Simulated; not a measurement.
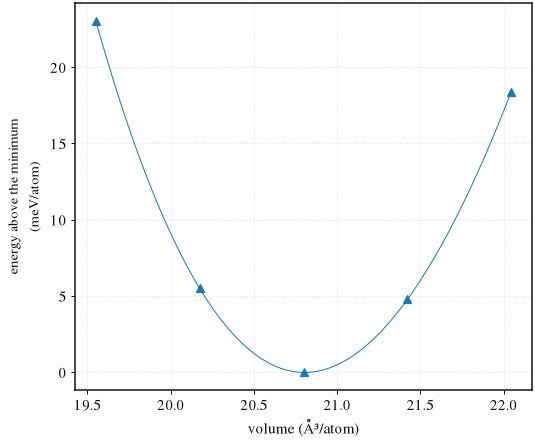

Plotted: energy above the minimum against volume.

How it was computed, with an electronic-structure code: third-order Birch-Murnaghan fit to density functional energies at scaled volumes of the given relaxed cell, shape and atoms relaxed at each volume (as far as symmetry leaves them free); energies count from the fitted minimum; plane waves with PAW datasets, Γ-centred k mesh. Level: LDA, no spin polarisation.

For which of these solids was it computed?
A. Si, I4/mmm (No. 139)
B. K₂TiF₆, P-3m1 (No. 164)
C. Rb₂S, P6_3/mmc (No. 194)

Answer. A, Si: energy above the minimum from 0.0 meV/atom to 23.0 meV/atom, V0 20.8 Å³/atom, B0 87.9 GPa. The others give: K₂TiF₆, energy above the minimum from 0.0 meV/atom to 34.8 meV/atom, V0 13.14 Å³/atom, B0 43.1 GPa; Rb₂S, energy above the minimum from 0.0 meV/atom to 39.3 meV/atom, V0 29.43 Å³/atom, B0 22.7 GPa.

For Si, limits of the calculation: a crossing between the sampled k points may be missed; the gap is small or closes, and spin-orbit coupling could change it; narrow smearing for a metal.

Wall times with 4 to 9 atoms in the input, where recorded: LDA cell relaxation (3 runs), 12 to 24 s each; LDA fixed-volume relaxation (18 runs), 13 to 24 s each. They ran on 1 to 2 threads of various Arm Neoverse and Intel Xeon processors. This isn't a like-for-like benchmark. The hosts were shared, and the program was a development build.
